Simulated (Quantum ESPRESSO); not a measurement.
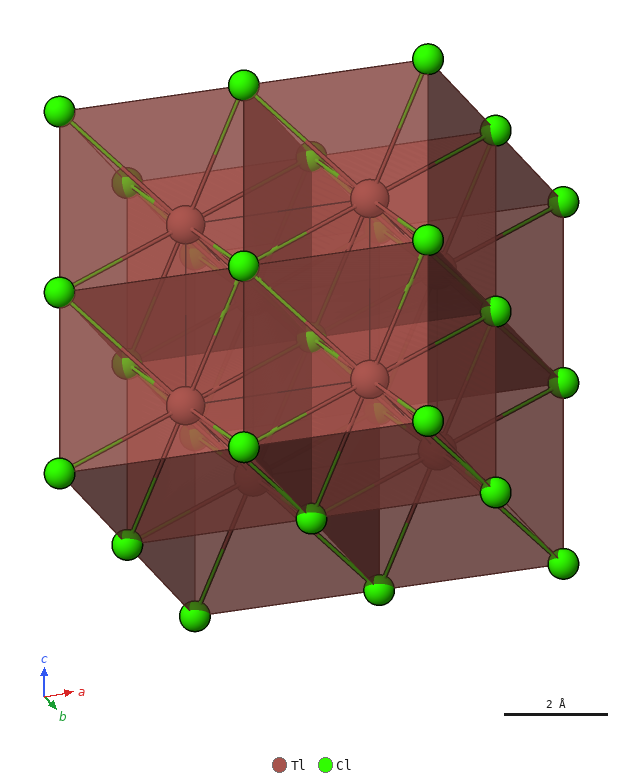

Fig. 1: The input geometry (polyhedral view of the cell of the calculation, seen at an oblique angle; polyhedra are completed across the faces of the cell).

Run report: TlCl, band-structure run (part 1 of 2)

The run: band-structure run of TlCl (2 atoms in the cell). Method and program: Kohn-Sham DFT of a periodic cell, PBE, spin-orbit coupling, PseudoDojo 0.4 FR PBE standard, no spin polarisation (Quantum ESPRESSO 7.5).

The structure derives from an entry of the Crystallography Open Database.

### Input file
```
&CONTROL
  calculation = 'scf'
  prefix = 'pwscf'
  outdir = './tmp'
  pseudo_dir = './pseudo'
  tprnfor = .true.
  tstress = .true.
  disk_io = 'low'
/
&SYSTEM
  ibrav = 0
  A = 3.834
  nat = 2
  ntyp = 2
  ecutwfc = 62
  nbnd = 32
  occupations = 'smearing'
  smearing = 'fd'
  degauss = 0.00367493
  noncolin = .true.
  lspinorb = .true.
/
&ELECTRONS
  conv_thr = 4d-10
  electron_maxstep = 120
  mixing_beta = 0.5
/
ATOMIC_SPECIES
Tl   204.3800 Tl.upf
Cl    35.4500 Cl.upf
CELL_PARAMETERS alat
   1.0000000000    0.0000000000    0.0000000000
   0.0000000000    1.0000000000    0.0000000000
   0.0000000000    0.0000000000    1.0000000000
ATOMIC_POSITIONS alat
Tl     0.0000000000    0.0000000000    0.0000000000
Cl     0.5000000000    0.5000000000    0.5000000000
K_POINTS automatic
7 7 7 0 0 0
```

### File bands.in
```
&CONTROL
  calculation = 'bands'
  prefix = 'pwscf'
  outdir = './tmp'
  pseudo_dir = './pseudo'
  disk_io = 'low'
  verbosity = 'high'
/
&SYSTEM
  ibrav = 0
  A = 3.834
  nat = 2
  ntyp = 2
  ecutwfc = 62
  nbnd = 32
  occupations = 'smearing'
  smearing = 'fd'
  degauss = 0.00367493
  noncolin = .true.
  lspinorb = .true.
/
&ELECTRONS
  conv_thr = 1d-08
  electron_maxstep = 120
  mixing_beta = 0.5
  diago_full_acc = .true.
/
ATOMIC_SPECIES
Tl   204.3800 Tl.upf
Cl    35.4500 Cl.upf
CELL_PARAMETERS alat
   1.0000000000    0.0000000000    0.0000000000
   0.0000000000    1.0000000000    0.0000000000
   0.0000000000    0.0000000000    1.0000000000
ATOMIC_POSITIONS alat
Tl     0.0000000000    0.0000000000    0.0000000000
Cl     0.5000000000    0.5000000000    0.5000000000
K_POINTS crystal
60
 0.0000000000  0.0000000000  0.0000000000 1
 0.0000000000  0.0714285714  0.0000000000 1
 0.0000000000  0.1428571429  0.0000000000 1
 0.0000000000  0.2142857143  0.0000000000 1
 0.0000000000  0.2857142857  0.0000000000 1
 0.0000000000  0.3571428571  0.0000000000 1
 0.0000000000  0.4285714286  0.0000000000 1
 0.0000000000  0.5000000000  0.0000000000 1
 0.0714285714  0.5000000000  0.0000000000 1
 0.1428571429  0.5000000000  0.0000000000 1
 0.2142857143  0.5000000000  0.0000000000 1
 0.2857142857  0.5000000000  0.0000000000 1
 0.3571428571  0.5000000000  0.0000000000 1
 0.4285714286  0.5000000000  0.0000000000 1
 0.5000000000  0.5000000000  0.0000000000 1
 0.4545454545  0.4545454545  0.0000000000 1
 0.4090909091  0.4090909091  0.0000000000 1
 0.3636363636  0.3636363636  0.0000000000 1
 0.3181818182  0.3181818182  0.0000000000 1
 0.2727272727  0.2727272727  0.0000000000 1
 0.2272727273  0.2272727273  0.0000000000 1
 0.1818181818  0.1818181818  0.0000000000 1
 0.1363636364  0.1363636364  0.0000000000 1
 0.0909090909  0.0909090909  0.0000000000 1
 0.0454545455  0.0454545455  0.0000000000 1
 0.0000000000  0.0000000000  0.0000000000 1
 0.0357142857  0.0357142857  0.0357142857 1
 0.0714285714  0.0714285714  0.0714285714 1
 0.1071428571  0.1071428571  0.1071428571 1
 0.1428571429  0.1428571429  0.1428571429 1
 0.1785714286  0.1785714286  0.1785714286 1
 0.2142857143  0.2142857143  0.2142857143 1
 0.2500000000  0.2500000000  0.2500000000 1
 0.2857142857  0.2857142857  0.2857142857 1
 0.3214285714  0.3214285714  0.3214285714 1
 0.3571428571  0.3571428571  0.3571428571 1
 0.3928571429  0.3928571429  0.3928571429 1
 0.4285714286  0.4285714286  0.4285714286 1
 0.4642857143  0.4642857143  0.4642857143 1
 0.5000000000  0.5000000000  0.5000000000 1
 0.4545454545  0.5000000000  0.4545454545 1
 0.4090909091  0.5000000000  0.4090909091 1
 0.3636363636  0.5000000000  0.3636363636 1
 0.3181818182  0.5000000000  0.3181818182 1
 0.2727272727  0.5000000000  0.2727272727 1
 0.2272727273  0.5000000000  0.2272727273 1
 0.1818181818  0.5000000000  0.1818181818 1
 0.1363636364  0.5000000000  0.1363636364 1
 0.0909090909  0.5000000000  0.0909090909 1
 0.0454545455  0.5000000000  0.0454545455 1
 0.0000000000  0.5000000000  0.0000000000 1
 0.5000000000  0.5000000000  0.0000000000 1
 0.5000000000  0.5000000000  0.0625000000 1
 0.5000000000  0.5000000000  0.1250000000 1
 0.5000000000  0.5000000000  0.1875000000 1
 0.5000000000  0.5000000000  0.2500000000 1
 0.5000000000  0.5000000000  0.3125000000 1
 0.5000000000  0.5000000000  0.3750000000 1
 0.5000000000  0.5000000000  0.4375000000 1
 0.5000000000  0.5000000000  0.5000000000 1
```

Command:
```bash
OMP_NUM_THREADS=1 pw.x -in pw.in > pw.out
OMP_NUM_THREADS=1 pw.x -in bands.in > bands.out
```

### Log
```
This program is part of the open-source Quantum ESPRESSO suite
     for quantum simulation of materials; please cite
         "P. Giannozzi et al., J. Phys.:Condens. Matter 21 395502 (2009);
         "P. Giannozzi et al., J. Phys.:Condens. Matter 29 465901 (2017);
         "P. Giannozzi et al., J. Chem. Phys. 152 154105 (2020);
          URL
     in publications or presentations arising from this work. More details at

     Message from routine setup:
     using ibrav=0 with symmetry is DISCOURAGED, use correct ibrav instead

     G-vector sticks info
     --------------------
     sticks:   dense  smooth     PW     G-vecs:    dense   smooth      PW
     Sum        1041    1041    293                25173    25173    3911

     Using Slab Decomposition

     bravais-lattice index     =            0
     lattice parameter (alat)  =       7.2452  a.u.
     unit-cell volume          =     380.3233 (a.u.)^3
     number of atoms/cell      =            2
     number of atomic types    =            2
     number of electrons       =        20.00
     number of Kohn-Sham states=           32
     kinetic-energy cutoff     =      62.0000  Ry
     charge density cutoff     =     248.0000  Ry
     scf convergence threshold =      4.0E-10
     mixing beta               =       0.5000
     number of iterations used =            8  plain     mixing
     Exchange-correlation= PBE
                           (   1   4   3   4   0   0   0)
     Non magnetic calculation with spin-orbit

     celldm(1)=   7.245210  celldm(2)=   0.000000  celldm(3)=   0.000000
     celldm(4)=   0.000000  celldm(5)=   0.000000  celldm(6)=   0.000000

     crystal axes: (cart. coord. in units of alat)
               a(1) = (   1.000000   0.000000   0.000000 )
               a(2) = (   0.000000   1.000000   0.000000 )
               a(3) = (   0.000000   0.000000   1.000000 )

     reciprocal axes: (cart. coord. in units 2 pi/alat)
               b(1) = (  1.000000  0.000000  0.000000 )
               b(2) = (  0.000000  1.000000  0.000000 )
               b(3) = (  0.000000  0.000000  1.000000 )

     PseudoPot. # 1 for Tl read from file:
     Tl.upf
     Pseudo is Norm-conserving + core correction, Zval = 13.0
     Generated using ONCVPSP code by D. R. Hamann
     Using radial grid of 2130 points, 10 beta functions with:
                l(1) =   0
                l(2) =   0
                l(3) =   1
                l(4) =   1
                l(5) =   1
                l(6) =   1
                l(7) =   2
                l(8) =   2
                l(9) =   2
               l(10) =   2

     PseudoPot. # 2 for Cl read from file:
     Cl.upf
     Pseudo is Norm-conserving + core correction, Zval =  7.0
     Generated using ONCVPSP code by D. R. Hamann
     Using radial grid of 1028 points, 10 beta functions with:
                l(1) =   0
                l(2) =   0
                l(3) =   1
                l(4) =   1
                l(5) =   1
                l(6) =   1
                l(7) =   2
                l(8) =   2
                l(9) =   2
               l(10) =   2

     atomic species   valence    mass     pseudopotential
     Tl               13.00   204.38000     Tl( 1.00)
     Cl                7.00    35.45000     Cl( 1.00)

     48 Sym. Ops., with inversion, found

   Cartesian axes

     site n.     atom                  positions (alat units)
         1        Tl     tau(   1) = (   0.0000000   0.0000000   0.0000000  )
         2        Cl     tau(   2) = (   0.5000000   0.5000000   0.5000000  )

     number of k points=    20  Fermi-Dirac smearing, width (Ry)=  0.0037
                       cart. coord. in units 2pi/alat
        k(    1) = (   0.0000000   0.0000000   0.0000000), wk =   0.0029155
        k(    2) = (   0.0000000   0.0000000   0.1428571), wk =   0.0174927
        k(    3) = (   0.0000000   0.0000000   0.2857143), wk =   0.0174927
        k(    4) = (   0.0000000   0.0000000   0.4285714), wk =   0.0174927
        k(    5) = (   0.0000000   0.1428571   0.1428571), wk =   0.0349854
        k(    6) = (   0.0000000   0.1428571   0.2857143), wk =   0.0699708
        k(    7) = (   0.0000000   0.1428571   0.4285714), wk =   0.0699708
        k(    8) = (   0.0000000   0.2857143   0.2857143), wk =   0.0349854
        k(    9) = (   0.0000000   0.2857143   0.4285714), wk =   0.0699708
        k(   10) = (   0.0000000   0.4285714   0.4285714), wk =   0.0349854
        k(   11) = (   0.1428571   0.1428571   0.1428571), wk =   0.0233236
        k(   12) = (   0.1428571   0.1428571   0.2857143), wk =   0.0699708
        k(   13) = (   0.1428571   0.1428571   0.4285714), wk =   0.0699708
        k(   14) = (   0.1428571   0.2857143   0.2857143), wk =   0.0699708
        k(   15) = (   0.1428571   0.2857143   0.4285714), wk =   0.1399417
        k(   16) = (   0.1428571   0.4285714   0.4285714), wk =   0.0699708
        k(   17) = (   0.2857143   0.2857143   0.2857143), wk =   0.0233236
        k(   18) = (   0.2857143   0.2857143   0.4285714), wk =   0.0699708
        k(   19) = (   0.2857143   0.4285714   0.4285714), wk =   0.0699708
        k(   20) = (   0.4285714   0.4285714   0.4285714), wk =   0.0233236

     Dense  grid:    25173 G-vectors     FFT dimensions: (  40,  40,  40)

     Initial potential from superposition of free atoms

     starting charge      19.9944, renormalised to      20.0000
     Starting wfcs are   26 randomized atomic wfcs +    6 random wfcs

     Self-consistent Calculation

     iteration #  1     ecut=    62.00 Ry     beta= 0.50
     Davidson diagonalization with overlap
     ethr =  1.00E-02,  avg # of iterations =  5.5

     Threshold (ethr) on eigenvalues was too large:
     Diagonalizing with lowered threshold

     Davidson diagonalization with overlap
     ethr =  4.32E-04,  avg # of iterations =  1.6

     total energy              =    -154.23144800 Ry
     estimated scf accuracy    <       0.08538495 Ry

     iteration #  2     ecut=    62.00 Ry     beta= 0.50
     Davidson diagonalization with overlap
     ethr =  4.27E-04,  avg # of iterations =  2.5

     total energy              =    -154.25406809 Ry
     estimated scf accuracy    <       0.00788473 Ry

     iteration #  3     ecut=    62.00 Ry     beta= 0.50
     Davidson diagonalization with overlap
     ethr =  3.94E-05,  avg # of iterations =  4.4

     total energy              =    -154.25525719 Ry
     estimated scf accuracy    <       0.00074358 Ry

     iteration #  4     ecut=    62.00 Ry     beta= 0.50
     Davidson diagonalization with overlap
     c_bands:  1 eigenvalues not converged
     ethr =  3.72E-06,  avg # of iterations =  5.5

     total energy              =    -154.25532797 Ry
     estimated scf accuracy    <       0.00001700 Ry

     iteration #  5     ecut=    62.00 Ry     beta= 0.50
     Davidson diagonalization with overlap
     ethr =  8.50E-08,  avg # of iterations =  2.2

     total energy              =    -154.25532947 Ry
     estimated scf accuracy    <       0.00000491 Ry

     iteration #  6     ecut=    62.00 Ry     beta= 0.50
     Davidson diagonalization with overlap
     ethr =  2.46E-08,  avg # of iterations =  2.0

     total energy              =    -154.25533017 Ry
     estimated scf accuracy    <       0.00000266 Ry

     iteration #  7     ecut=    62.00 Ry     beta= 0.50
     Davidson diagonalization with overlap
     ethr =  1.33E-08,  avg # of iterations =  2.0

     total energy              =    -154.25533027 Ry
     estimated scf accuracy    <       0.00000031 Ry
```

Cost: the PBE band structure with spin-orbit coupling behind this (2 atoms in its input) took 2.1 min of wall time on one thread of Intel Xeon 6975P-C (Granite Rapids). The host was shared with other jobs.
